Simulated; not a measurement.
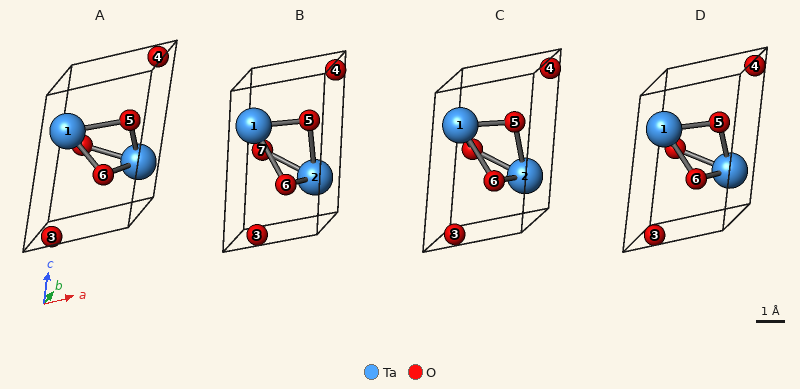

4 geometries from one relaxation of crystalline Ta2O5 (set up in C2), in shuffled order. A ball-and-stick model of the cell of the calculation, seen slightly off an axis.

The start goes back to a measured structure.

Method: DFT, PAW plane waves, r2SCAN. (plane-wave cutoff 500 eV; k-point mesh 5 × 5 × 3; occupations fermi dirac; smearing width 0.1 eV; no spin polarisation; cell and atoms relaxed; force threshold 0.03 eV/Å; at most 40 steps)

### Order the frames from highest to lowest energy.

B, C, D, A. They are steps 0, 2, 7, 20, at +3.703 eV per cell of the calculation, +0.553 eV per cell of the calculation, +0.316 eV per cell of the calculation relative to the last. The energy falls by 3.703 eV per cell of the calculation in 17 accepted moves (20 points after the start). Largest force component: 7.6 eV/Å at the start, 0.0029 eV/Å at the end. The pressure goes from 24.42 to 0.01 GPa. The line search rejected the trial step at point 9 of the run, counted from 0. At 2 points the geometry stayed and the basis and grid were re-selected for the new cell (energy shift of 23.2 meV per cell of the calculation at most each time). The largest moves relative to the cell, 0.56 Å, are those of O3 and O4. O4 goes roughly along [−3 3 1]. By element the largest moves are O 0.56 Å, Ta 0.32 Å. Cell: a = b 3.514 → 3.958 Å (+12.6 %), c 5.853 → 5.768 Å (−1.5 %), α 76.6° → 68.9°, β 76.6° → 68.9°, γ 83.9° → 80.8°. Volume +15.1 %. Among the contacts that change: Ta1–O4 2.126 → 3.144 Å, Ta1–O6 2.434 → 2.050 Å, Ta1–O5 2.058 → 2.348 Å, Ta1–O4 (another image) 2.222 → 1.991 Å. Near contacts open: Ta1–O4 (2.13 → 3.14 Å), Ta2–O3 (2.13 → 3.14 Å). Bond angles that change, for instance: Ta1–O7–Ta1 105.9° → 123.4°, Ta1–O7–Ta2 129.8° → 117.1°, Ta1–O7–Ta2 105.9° → 95.8°. The space group stays C2 (No. 5). The run took 5.4 min on 2 threads of AMD EPYC 7R43 64-Core Processor (Zen 3), on a shared host, peak memory 0.57 GiB.
